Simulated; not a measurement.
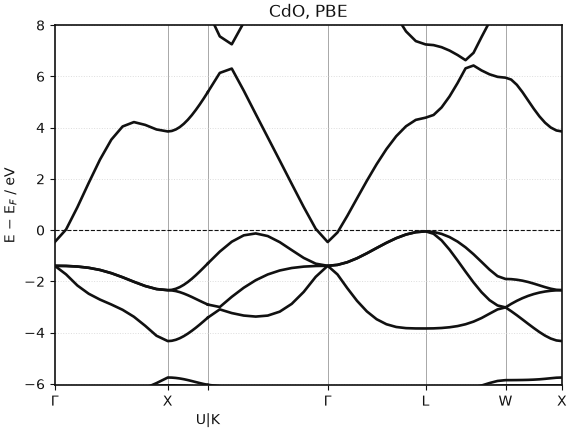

Band structure of rocksalt CdO, space group Fm-3m, 2 atoms in the primitive cell, relaxed with r2SCAN (cubic a = 4.706 Å). PBE, built-in PAW set, no spin polarisation, no spin-orbit coupling, 10×10×10 k mesh, 420 eV cutoff, Fermi-Dirac smearing of 0.02 eV. Energies are counted from the Fermi level.

A metal: 1 band crosses the Fermi level along this path. The first band beyond the electron count dips to 0.47 eV below the Fermi level at Γ, under the top of the band before it at L: an overlap of 0.42 eV. The holes that balance these electrons are too few to show here, so the Fermi level is uncertain on this mesh.

A semilocal functional can make such a compound a metal by letting its bands overlap. The cell is at 5 GPa in this functional. Bands are joined in order of energy, so crossings between the computed points show as kinks or gaps.

Timing: the PBE band structure behind this (2 atoms in its input) took 1.4 s on 2 threads of Arm Neoverse V2. The host was shared, so the time is rough. The program was a development build.
